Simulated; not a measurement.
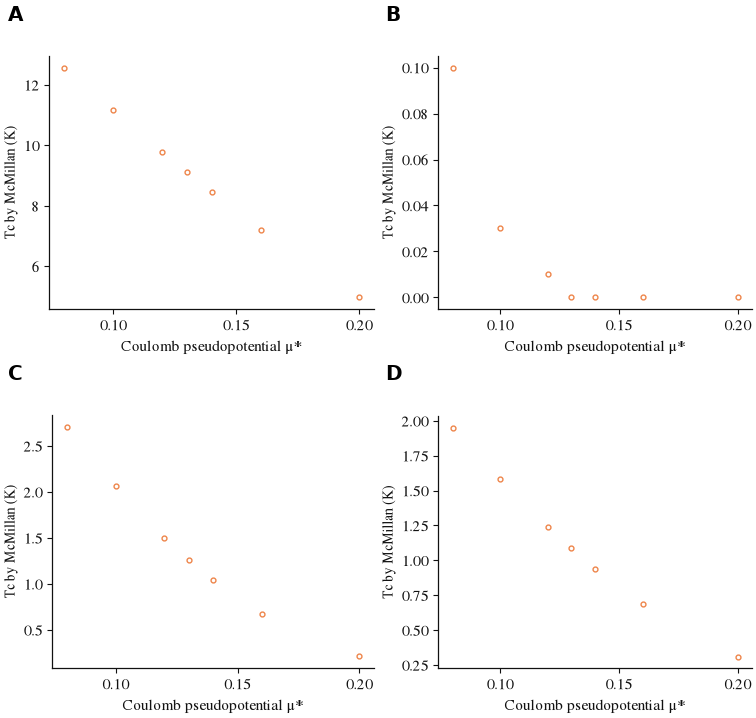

Each panel shows the Tc by McMillan against Coulomb pseudopotential μ* for one of these solids: IrPt, R-3m (No. 166), 14.5 Å³/atom; Tc, P6_3/mmc (No. 194), 14.0 Å³/atom; Ti₂Pd, I4/mmm (No. 139), 15.5 Å³/atom; YHg, Pm-3m (No. 221), 24.6 Å³/atom.

Computed with an electronic-structure code: plane-wave density functional theory, PAW datasets, Methfessel-Paxton smearing 0.2 eV: electron-phonon coupling from a displaced supercell and closed forms of the transition temperature against the Coulomb pseudopotential; spin fluctuations left out. Level: PBEsol, no spin polarisation.

Match the panels to the solids.

Answer. A is Tc (Tc by McMillan from 4.97 K to 12.57 K); B is Ti₂Pd (Tc by McMillan from 0.00 K to 0.10 K); C is IrPt (Tc by McMillan from 0.21 K to 2.71 K); D is YHg (Tc by McMillan from 0.31 K to 1.95 K).

For IrPt, limits of the calculation: no spin-orbit coupling, which matters for these elements; not converged in the fine mesh; small supercell, couplings not converged in it.

For Tc, limits of the calculation: not converged in the fine mesh; small supercell, couplings not converged in it.

For Ti₂Pd, limits of the calculation: small supercell, couplings not converged in it.

For YHg, limits of the calculation: no spin-orbit coupling, which matters for these elements; not converged in the fine mesh; small supercell, couplings not converged in it.

Cost: 4 timed runs behind this (PBEsol phonon) needed 25 s to 20 min of wall time each, on 8 threads of various AMD EPYC, Arm Neoverse and Intel Xeon processors. Launch command: `dft run input.yaml --threads 8 --pin off --max-ram 15360MiB --backend cpu --events-out ev --progress --plain --runs-dir out`. The hosts were shared, and the program was a development build.
